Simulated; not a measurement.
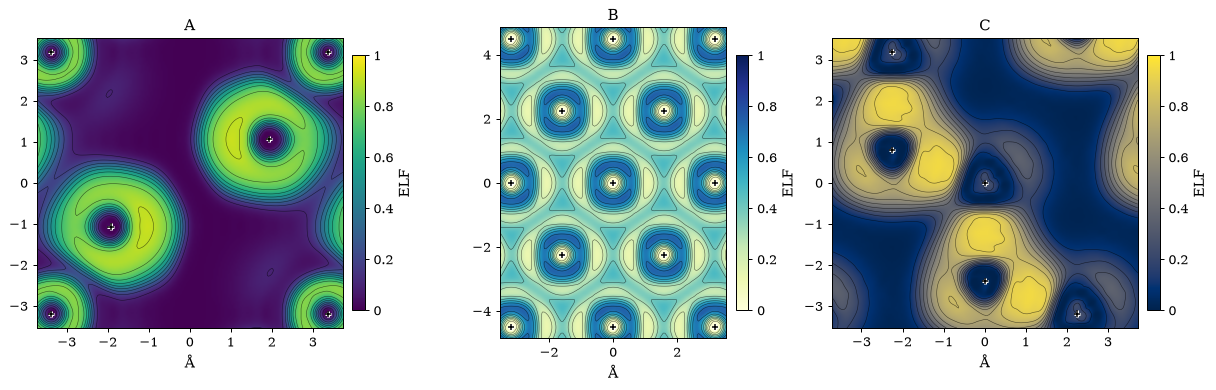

The ELF of 3 systems, each on a plane through atoms (crosses mark nuclei in the plane).

Computed with DFT PBE, scalar-relativistic, plane waves, PAW.

System 1: ZrS2, the (110) plane of the conventional cell. Space group P-3m1; a cell that goes back to a database of computed crystals (as listed there, or changed since), not necessarily the ambient phase.

```
CELL_PARAMETERS angstrom
3.68521 0.00000 0.00000
-1.84260 3.19148 0.00000
0.00000 0.00000 6.75791
ATOMIC_POSITIONS crystal
Zr 0.00000 0.00000 0.00000
S 0.66667 0.33333 0.78568
S 0.33333 0.66667 0.21432
```

System 2: AlP, the (010) plane of the calculation cell. Space group F-43m.

```yaml
crystal:
  lattice:
    - [-5.50833, -2.75416, -2.75416]
    - [-2.75416, -5.50833, 2.75416]
    - [-5.50833, 2.75416, 2.75416]
  atoms:
    - { symbol: Al, position: [0.54167, 0.66667, 0.37500] }
    - { symbol: Al, position: [0.20833, 0.33333, 0.37500] }
    - { symbol: Al, position: [0.87500, 0.00000, 0.37500] }
    - { symbol: Al, position: [0.70833, 0.33333, 0.87500] }
    - { symbol: Al, position: [0.37500, 0.00000, 0.87500] }
    - { symbol: Al, position: [0.04167, 0.66667, 0.87500] }
    - { symbol: P, position: [0.33333, 0.33333, 0.00000] }
    - { symbol: P, position: [0.00000, 0.00000, 0.00000] }
    - { symbol: P, position: [0.66667, 0.66667, 0.00000] }
    - { symbol: P, position: [0.50000, 0.00000, 0.50000] }
    - { symbol: P, position: [0.16667, 0.66667, 0.50000] }
    - { symbol: P, position: [0.83333, 0.33333, 0.50000] }
```

System 3: W, the (11̄0) plane of the conventional cell. Space group Im-3m.

```xyz
2
Lattice="3.1836 0.0000 0.0000 0.0000 3.1836 0.0000 0.0000 0.0000 3.1836" Properties=species:S:1:pos:R:3 pbc="T T T"
W     0.0000    0.0000    0.0000
W     1.5918    1.5918    1.5918
```

Match each panel to its system.

Panel A is system 1, ZrS2: the plane holds Zr and S. Zr–S (2.57 Å): the ELF peaks at about 0.85 in the valence shell of S, 0.8 Å from its nucleus, and is about 0.40 at the midpoint. Panel B is system 3, W: the plane holds W. W–W (2.76 Å): the ELF is about 0.40 at the midpoint. Panel C is system 2, AlP: the plane holds Al and P. Al–P (2.39 Å): the ELF peaks at about 0.95 between the atoms; a covalent bond.

Run times: 3 timed runs behind this (PBE cell relaxation) took 1.4 to 33 s of wall time each, on 2 to 4 threads of Arm Neoverse V2 or Intel Xeon 6975P-C (Granite Rapids). Launch command of the longest: `dft run input.yaml --threads 2 --pin off --max-ram 5120MiB --backend cpu --events-out ev --progress --plain --runs-dir out`. The hosts were shared, so the times are rough. The program was a development build.
